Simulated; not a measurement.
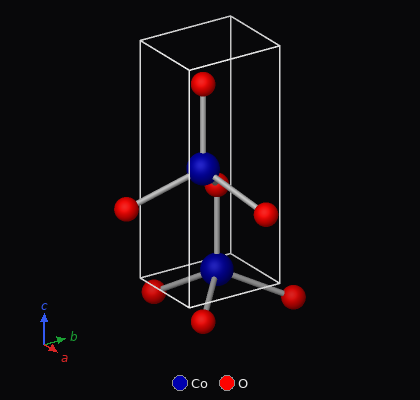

CoO, space group P6_3mc (No. 186), a = 3.051 Å, b = 3.051 Å, c = 5.253 Å, α = 90.00°, β = 90.00°, γ = 120.00°. Source: coordinates from a relaxation with the program, DFT PBEsol, scalar-relativistic, plane waves, PAW. Forms under 0.4 % of the area are left out. Forms are taken in the Laue class: a face and its opposite count as one form.

> Which faces does the BFDH rule predict for this crystal?

The forms computed, by share of the surface:

| form | faces | d (Å) | share of area (%) |
| --- | --- | --- | --- |
| {100} | 6 | 2.642 | 39.5 |
| {101} | 12 | 2.360 | 38.6 |
| {002} | 2 | 2.627 | 21.9 |

The crystal is roughly equant (blocky). Widths along a, b and c stand as 1.00 : 1.00 : 0.87.

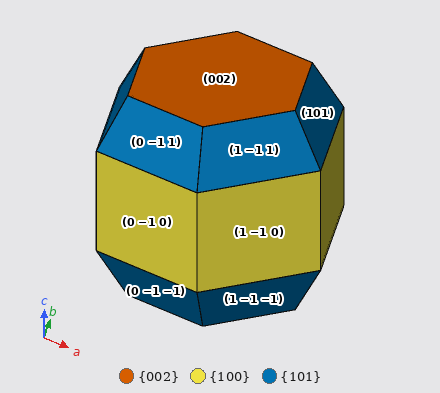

The computed shape, faces indexed. The rule is geometric and ignores bonding and growth conditions.
